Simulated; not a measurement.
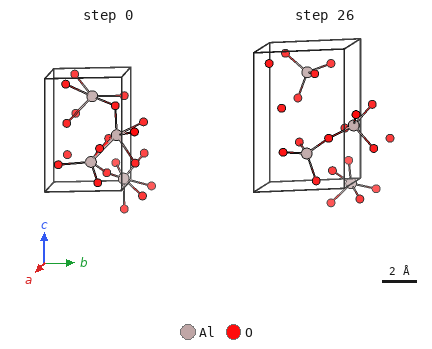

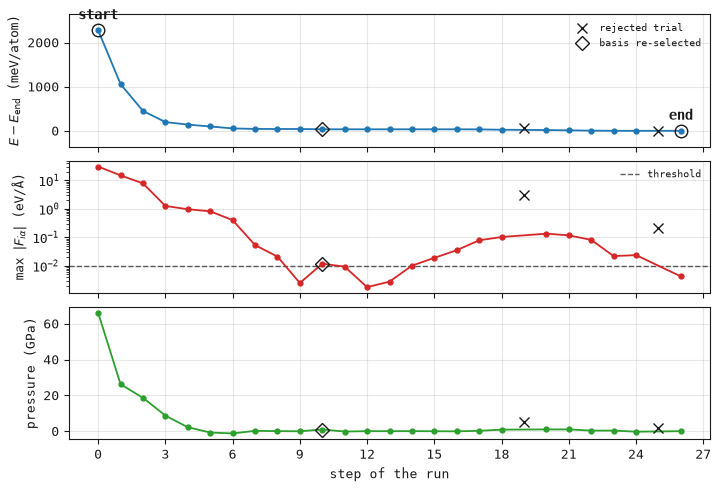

First and last geometry of a relaxation of solid Al2O3 (set up in P1), with the history of the run. The picture is a ball-and-stick view of the cell of the calculation, reduced to other axes, seen slightly off an axis. Lengths and directions refer to the drawn axes.

Case: all atoms moved at random, sigma 0.25 Å for each component; relaxed back.

Theory: DFT r2SCAN, scalar-relativistic, plane waves, PAW. Settings: plane-wave cutoff 500 eV; k-point mesh 8 × 8 × 4; occupations gaussian; smearing width 0.05 eV; no spin polarisation; cell and atoms relaxed; force threshold 0.01 eV/Å; at most 80 steps.

Question: Did the run converge, and what did it change?

Answer: The run was cut off at its time limit before the relaxation converged, so the last structure is only a point on the way. The energy falls by 2276 meV per atom in 23 accepted moves (26 points after the start). The largest force component goes from 31 to 0.0043 eV/Å. Pressure: 66.06 GPa at the start and 0.01 GPa at the end. The line search rejected the trial steps at points 19, 25 of the run, counted from 0. At 1 point the geometry stayed and the basis and grid were re-selected for the new cell (energy shift of 5.9 meV per atom at most each time). An O atom moves most relative to the cell: 1.56 Å roughly along [−3 −3 1]. By element the largest moves are O 1.56 Å, Al 1.04 Å. Cell: a 2.648 → 2.812 Å (+6.2 %), b 4.618 → 5.521 Å (+19.6 %), c 6.977 → 8.581 Å (+23.0 %), γ 106.7° → 120.6°. Volume +40.3 %. Near-neighbour distances that change, for instance: Al–O 1.931 → 3.881 Å, Al–O 1.962 → 3.881 Å, Al–O 1.882 → 3.307 Å, Al–Al 2.138 → 3.276 Å. New near contacts form, among them: Al–O (2.49 → 1.75 Å). Near contacts open, among them: Al–O (1.88 → 3.31 Å), Al–O (1.93 → 3.88 Å), Al–O (1.96 → 3.88 Å). Among the angles between lasting bonds that change: Al–O–Al 85.4° → 130.1°, O–Al–O 152.1° → 110.3°, Al–O–Al 80.0° → 121.5°. The space group (tolerance 0.01 Å) goes from P1 (No. 1) to Pmc2_1 (No. 26). Cost: 13 min on 2 threads of Intel(R) Xeon(R) Platinum 8124M CPU @ 3.00GHz (Skylake/Cascade Lake) (shared host), peak memory 0.93 GiB.
